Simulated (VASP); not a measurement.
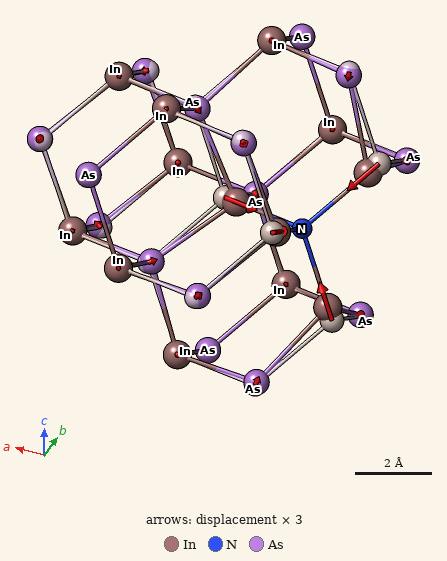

This is a relaxation of a defect cell of composition In₁₆As₁₅N. The starting structure is drawn faded, the final one solid; red arrows show the displacements, 3 times their true length.

A ball-and-stick model of the atoms within 5.8 Å of the atom that moves most (axes of the conventional cell (2 times the calculation's cell) (origin shifted)), seen from a free direction. Lengths and directions refer to the drawn axes.

The run lets the atoms move in a fixed cell.

All numbers below come from VASP 6.6.1, Kohn-Sham DFT of a periodic cell, PBE, VASP PAW PBE potentials, recommended.

Input
```
ALGO = Normal
EDIFF = 1E-6
EDIFFG = -0.025
ENCUT = 450
GGA = PE
IBRION = 2
ICORELEVEL = 1
ISIF = 2
ISMEAR = 1
LASPH = True
LCHARG = False
LREAL = Auto
LUSENCCL = False
LWAVE = False
NELM = 80
NSW = 70
PREC = Normal
SIGMA = 0.1
```

Command:
```bash
cat potpaw_PBE.64/In_d/POTCAR potpaw_PBE.64/N/POTCAR potpaw_PBE.64/As/POTCAR > POTCAR
mpirun -np 1 vasp_std > vasp.out
```

### Atoms of which element are displaced furthest, and by how much?

Indium: up to 0.38 Å, against 0.09 Å for arsenic.

### What happened in the run?

After 10 geometry steps the energy has fallen by 1.585 eV per cell of the calculation. The largest force component goes from 0.95 to 0.024 eV/Å. The largest moves, 0.38 Å, are those of In atoms. Largest moves by element: In 0.38 Å, As 0.09 Å. N stays in place. The cell doesn't change. Some distances before and after: In–N 2.680 → 2.299 Å, As–In 2.680 → 2.741 Å. Among the angles between lasting bonds that change: As–In–As 109.5° → 102.1°, In–As–In 109.5° → 116.7°, In–As–In 109.5° → 107.1°. It ran on 1 × NVIDIA H100 80GB with 1 thread of AMD EPYC 7R13 Processor (Zen 3) (shared host).

The PBE relaxation behind this (32 atoms in its input) took 31 min on one NVIDIA H100 GPU, with one MPI rank of AMD EPYC 7R13 (Zen 3). The machine and GPU were shared with other jobs, which can slow a run.
